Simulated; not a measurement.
# Be: a changed input and its effect

System: Be (P6₃/mmc, 2 atoms in the cell).
Method of run A: DFT with PBEsol, PAW plane waves, no spin polarisation.

The structure derives from an entry of the Crystallography Open Database. Text and figures count atoms from 1; the logs count them from 0 in places.

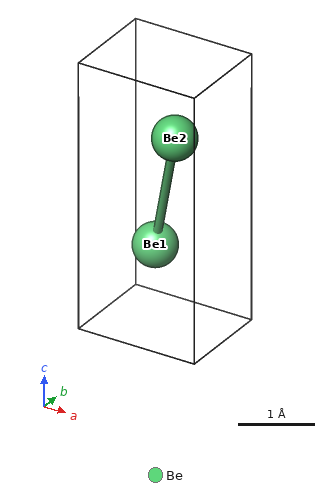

The structure as given in the input (ball-and-stick view of the cell of the calculation, seen slightly off an axis; atoms are numbered from 1 in the order of the input).

## Input, run A
```yaml
crystal:
  lattice:
    - [2.32235861, 0.0, 0.0]
    - [-1.16117931, 2.01122596, 0.0]
    - [0.0, 0.0, 3.63172021]
  atoms:
    - { symbol: Be, position: [0.33333, 0.66667, 0.25] }
    - { symbol: Be, position: [0.66666, 0.33333, 0.75] }
  symmetry: { tolerance: 0.0003 }
kpoints:
  mp_grid: { grid: [9, 9, 5], shift: [0, 0, 0] }
magnetization:
  spin_polarized: false
scf:
  occupations: { method: gaussian, width: 0.0413 }
hamiltonian:
  pseudopotentials: { kind: paw }
  xc: pbesol
basis:
  ecutwfc: 420
output:
  forces: true
  stress: true
  eigenvalues: true
  write_density: true
  write_potential: true
  elf: true
  volumetric_format: npy
```

Command:
```bash
dft run input.yaml --threads 1 --pin off --max-ram 2560MiB --backend cpu --events-out ev --progress --plain --runs-dir out
```

Hardware: 1 thread of Arm Neoverse V1, 24 GiB of memory available, shared host.

## Output, shortened to warnings, some set-up lines, iterations and results (run A)
```
Warning: the atoms were moved onto the symmetric positions of the space group found under crystal.symmetry.tolerance 3.0e-4 (fractional; no operation is sought that the atoms, as they stand in a round, miss by more than twice it, and no atom is moved by as much as it), and the run uses the moved positions. Before a round's move an operation carried an atom to 1.16e-5 Å from where it should land, …
Basis set: ecut = 420 eV, 313 PW (Γ), exchange–correlation on 32×32×50 points (8 copies of the dense FFT grid, shifted against one another)
Symmetry: 24 space group operations
k-points: 36 of 405
Initial density: superposition of atomic densities (neutral atoms: chi_scale 0, normalization atom), corrected by the library's trained network
[...]
SCF iter   1: F=—  HF=-180.674952 eV  |F-HF|=—  |Δ(HF+E_count)|=         —  Δρ=1.20e-3  dr2=1.85e-4  ethr=1.77e-3  ⟨swp⟩=5.5  Hψ=1974  notcnv=0
SCF iter   2: F=—  HF=-180.674886 eV  |F-HF|=—  |Δ(HF+E_count)|=   6.55e-5  Δρ=5.60e-4  dr2=3.85e-5  ethr=4.62e-6  ⟨swp⟩=1.5  Hψ=521  notcnv=0
SCF iter   3: F=—  HF=-180.674868 eV  |F-HF|=—  |Δ(HF+E_count)|=   1.80e-5  Δρ=1.61e-5  dr2=1.60e-8  ethr=9.62e-7  ⟨swp⟩=1.7  Hψ=246  notcnv=0
SCF iter   4: F=-180.674868 eV  HF=-180.674868 eV  |F-HF|=1.23e-10  |Δ(HF+E_count)|=   3.53e-8  Δρ=2.61e-6  dr2=4.04e-10  ethr=4.00e-10  ⟨swp⟩=2.0  Hψ=272  notcnv=0
SCF iter   5: F=-180.674868 eV  HF=-180.674868 eV  |F-HF|=1.02e-12  |Δ(HF+E_count)|=  1.05e-10  Δρ=3.14e-7  dr2=9.34e-12  ethr=1.01e-11  ⟨swp⟩=1.4  Hψ=230  notcnv=0
SCF iter   6: F=-180.674868 eV  HF=-180.674868 eV  |F-HF|=2.84e-14  |Δ(HF+E_count)|=  5.97e-13  Δρ=2.63e-8  dr2=1.02e-13  ethr=1.00e-12  ⟨swp⟩=3.1  Hψ=696  notcnv=0
SCF 1 converged in 6 iterations: F = -180.674868 eV  dr2 = 1.02e-13
SCF converged after 6 iterations
Free energy (F): -180.674868 eV
Harris-Foulkes:  -180.674868 eV  (|F-HF|=2.84e-14)
Internal energy: -180.674554 eV  (E = F + TS)
E sigma→0 (E₀):  -180.674711 eV
Entropy (-TS):   -0.000315 eV (-0.157 meV/atom)
Fermi energy:    7.227095 eV
--- Per-component energies (eV) ---
  E_band       = 10.448809
  E_kinetic    = 40.292767
  E_local      = 5.054466  (includes V_loc(G=0)·N_el)
  E_nonlocal   = 8.526652
  E_hartree    = 0.076590
  E_xc         = -38.753449
  E_vxc        = -40.968432  (∫ρ·V_xc dr)
  E_paw        = -114.340181  (= ΣΔE_a)
  E_vpaw       = -2.609823  (= ΣTr[D̂ρ^β])
  E_aug_tail   = -0.000001  (compensation charges beyond the density's cutoff)
  E_ewald      = -81.550460
  E_core_change = 0.019063  (= ΣΔE_core)
  E_smearing   = -0.000315  (= −TS)
  E_closure    = 0.000000  (closes the sum)
  Σ components = -180.674868   (vs F -180.674868, Δ=0.00e0)
--- Forces (eV/Å), atoms counted from 1 ---
  atom   1  Be     0.00000000     0.00000000     0.00000000
  atom   2  Be    -0.00000000    -0.00000000     0.00000000
  max |Σ_I F_I| component: 3.70e-17 eV/Å
--- Stress (GPa, compression-positive) ---
       -7.717403       0.000000       0.000000
        0.000000      -7.717403       0.000000
        0.000000       0.000000     -10.455325
  P = ⅓ Tr σ = -8.6300 GPa (-86.300 kbar)
```

For run B the input was changed thus:
```diff
+  dispersion: d4
-  ecutwfc: 420
+  ecutwfc: "14.7 Ry"
+  xc_grid: 1
-  write_density: true
-  write_potential: true
-  elf: true
-  volumetric_format: npy
```

How does run B compare with run A?

The total energies belong to different models, so their difference says nothing on which is more stable or more accurate. The pressure goes from −8.63 to −9.41 GPa. The number of SCF iterations is the same. The plane waves at Γ go from 313 to 111.

## Output, shortened to warnings, some set-up lines, iterations and results (run B)
```
Warning: the atoms were moved onto the symmetric positions of the space group found under crystal.symmetry.tolerance 3.0e-4 (fractional; no operation is sought that the atoms, as they stand in a round, miss by more than twice it, and no atom is moved by as much as it), and the run uses the moved positions. Before a round's move an operation carried an atom to 1.16e-5 Å from where it should land, …
Warning: basis.ecutwfc = 200.00368890801178 eV is below the records' recommended 420 eV, and the density's cutoff is lower with it unless basis.ecutrho_ratio is high enough to keep the records' density cutoff: compare with a run at a higher cutoff
Basis set: ecut = 200.00368890801178 eV, 111 PW (Γ)
Symmetry: 24 space group operations
k-points: 36 of 405
Initial density: superposition of atomic densities (neutral atoms: chi_scale 0, normalization atom), corrected by the library's trained network
[...]
SCF iter   1: F=—  HF=-180.639327 eV  |F-HF|=—  |Δ(HF+E_count)|=         —  Δρ=3.96e-3  dr2=8.96e-4  ethr=1.77e-3  ⟨swp⟩=5.0  Hψ=1808  notcnv=0
SCF iter   2: F=—  HF=-180.639441 eV  |F-HF|=—  |Δ(HF+E_count)|=   1.15e-4  Δρ=1.96e-3  dr2=2.01e-4  ethr=2.24e-5  ⟨swp⟩=1.0  Hψ=504  notcnv=0
SCF iter   3: F=—  HF=-180.639480 eV  |F-HF|=—  |Δ(HF+E_count)|=   3.85e-5  Δρ=6.62e-5  dr2=2.33e-7  ethr=5.03e-6  ⟨swp⟩=2.0  Hψ=285  notcnv=0
SCF iter   4: F=—  HF=-180.639480 eV  |F-HF|=—  |Δ(HF+E_count)|=   2.92e-7  Δρ=2.96e-6  dr2=6.03e-10  ethr=5.83e-9  ⟨swp⟩=1.1  Hψ=219  notcnv=0
SCF iter   5: F=-180.639480 eV  HF=-180.639480 eV  |F-HF|=2.84e-14  |Δ(HF+E_count)|=  3.55e-10  Δρ=2.71e-7  dr2=6.59e-12  ethr=1.51e-11  ⟨swp⟩=2.0  Hψ=276  notcnv=0
SCF iter   6: F=-180.639480 eV  HF=-180.639480 eV  |F-HF|=2.84e-14  |Δ(HF+E_count)|=    0.00e0  Δρ=7.02e-9  dr2=3.00e-15  ethr=1.00e-12  ⟨swp⟩=1.1  Hψ=549  notcnv=0
SCF 1 converged in 6 iterations: F = -180.639480 eV  dr2 = 3.00e-15
SCF converged after 6 iterations
Free energy (F): -180.639480 eV
Harris-Foulkes:  -180.639480 eV  (|F-HF|=2.84e-14)
Internal energy: -180.639165 eV  (E = F + TS)
E sigma→0 (E₀):  -180.639323 eV
Entropy (-TS):   -0.000315 eV (-0.157 meV/atom)
Fermi energy:    7.259140 eV
--- Per-component energies (eV) ---
  E_band       = 10.581546
  E_kinetic    = 40.181415
  E_local      = 5.360515  (includes V_loc(G=0)·N_el)
  E_nonlocal   = 8.449548
  E_hartree    = 0.082841
  E_xc         = -38.775203
  E_vxc        = -41.018264  (∫ρ·V_xc dr)
  E_paw        = -114.286775  (= ΣΔE_a)
  E_vpaw       = -2.557388  (= ΣTr[D̂ρ^β])
  E_aug_tail   = 0.000037  (compensation charges beyond the density's cutoff)
  E_ewald      = -81.550460
  E_disp       = -0.120147  (pairwise vdW)
  E_core_change = 0.019063  (= ΣΔE_core)
  E_smearing   = -0.000315  (= −TS)
  E_closure    = 0.000000  (closes the sum)
  Σ components = -180.639480   (vs F -180.639480, Δ=0.00e0)
--- Forces (eV/Å), atoms counted from 1 ---
  atom   1  Be    -0.00000000     0.00000000     0.00000000
  atom   2  Be     0.00000000    -0.00000000     0.00000000
  max |Σ_I F_I| component: 1.85e-17 eV/Å
--- Stress (GPa, compression-positive) ---
       -8.206548       0.000000       0.000000
        0.000000      -8.206548       0.000000
        0.000000       0.000000     -11.802841
  P = ⅓ Tr σ = -9.4053 GPa (-94.053 kbar)
```

## The two runs side by side

```csv
quantity,run A,run B
outcome,converged,converged
free energy per atom (eV),−90.3374,−90.3197
pressure (GPa),−8.63,−9.41
largest force (eV/Å),0.000,0.000
SCF iterations,6,6
irreducible k-points,36,36
plane waves at Γ,313,111
wall time (shared host),0.85 s,1.1 s
```

For run A: Warnings: the structure was made exactly symmetric. The cell is under a tension of 8.6 GPa at this level, so it is not at its volume of zero pressure. For run B: These settings are looser than, or depart from, a standard set-up, so the numbers are not reference values for this system. Warnings: the cutoff is below the recommended one; the structure was made exactly symmetric.
